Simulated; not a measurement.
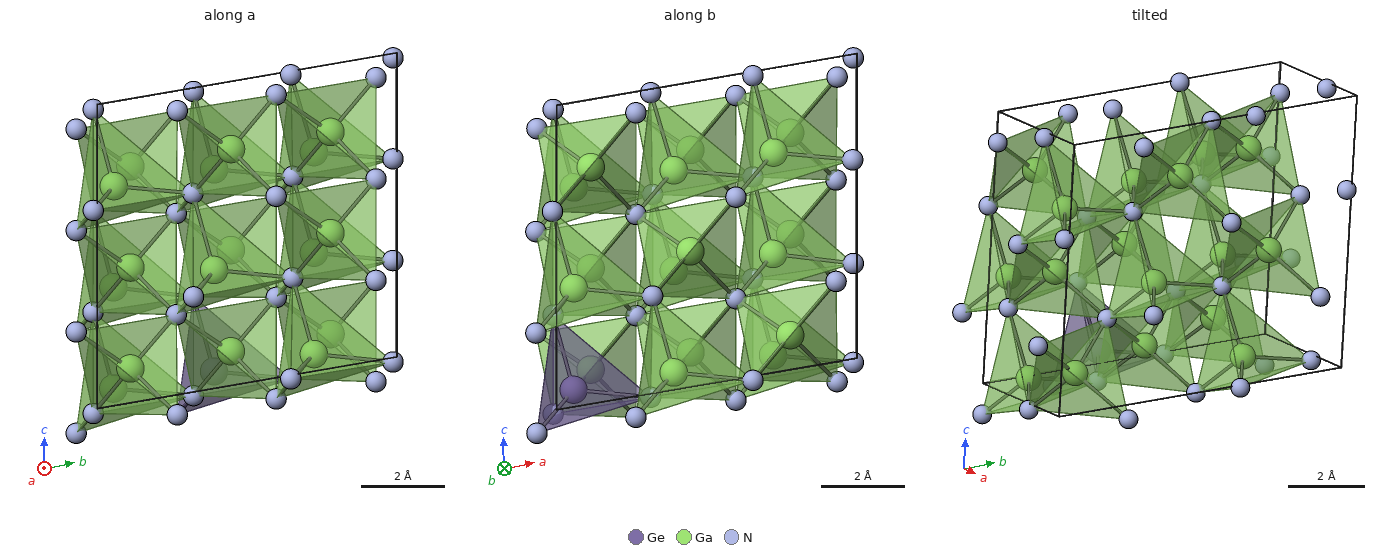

Crystal structure, polyhedral style, seen along the a axis, along the b axis and slightly off an axis. The simulation cell is drawn as a box. Some neighbours outside the box are added.

Bonding distances used: Ga–N up to 2.44 Å, Ge–N up to 2.48 Å (cut-off distances).

The composition is Ga17GeN18.

> What lies around Ga?

Each Ga has four N in a tetrahedral arrangement at about 1.9 Å.

> What lies around Ge?

Four N in a tetrahedral arrangement at about 1.9 Å.

> What shapes are drawn, and how do they link up?

The polyhedra are GaN4 tetrahedra and GeN4 tetrahedra; they share corners.

It derives from a structure listed in the Materials Project, repeated into a supercell with a point defect put in. The atoms were relaxed in a fixed cell with DFT PBEsol, scalar-relativistic, plane waves, PAW.

The PBEsol relaxation behind this (36 atoms in its input) needed 67 s on 8 threads of Arm Neoverse V2, with a peak memory of 1.8 GiB. The host was shared, so the time is rough. The program was a development build.
